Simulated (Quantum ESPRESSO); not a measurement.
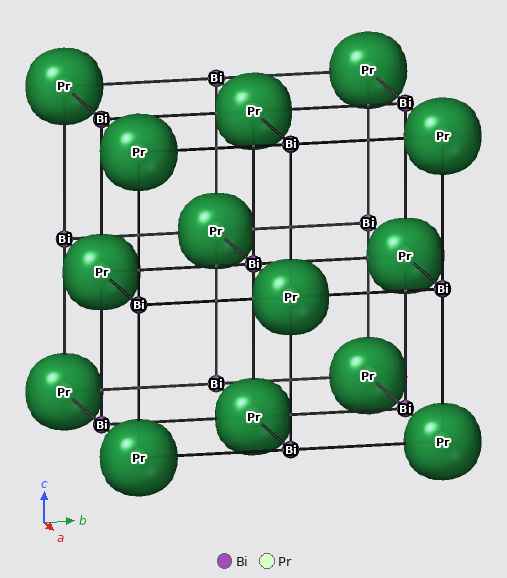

Figure 1: PrBi. Isosurface of the magnetisation density (up minus down) at +0.2 e/Å³ (green), seen slightly off an axis. Sticks mark near contacts.

Space group Fm-3m; spin-polarised.

Computed with Quantum ESPRESSO, Quantum ESPRESSO Kohn-Sham DFT of a periodic cell, PBE, SSSP 1.3 efficiency PBE.

In a pseudopotential calculation such maps are meaningful between the atoms, not at the nuclei.

**Where is the spin, and how is it ordered?**

The spin density sits on Pr: +2.0 μB (×4) in one cell of 8 atoms, with smaller moments on Bi (up to −0.09 μB): parallel moments, as they must be, since the calculation's own cell holds one magnetic site. The cell of the calculation (2 atoms) carries 2.0 μB of net spin moment.

Time and hardware: the PBE single point behind this (2 atoms in its input) took 3.1 min of wall time on one thread of Intel Xeon Platinum 8488C (Sapphire Rapids). The host was shared, so the time is rough. The version of Quantum ESPRESSO was 7.5.
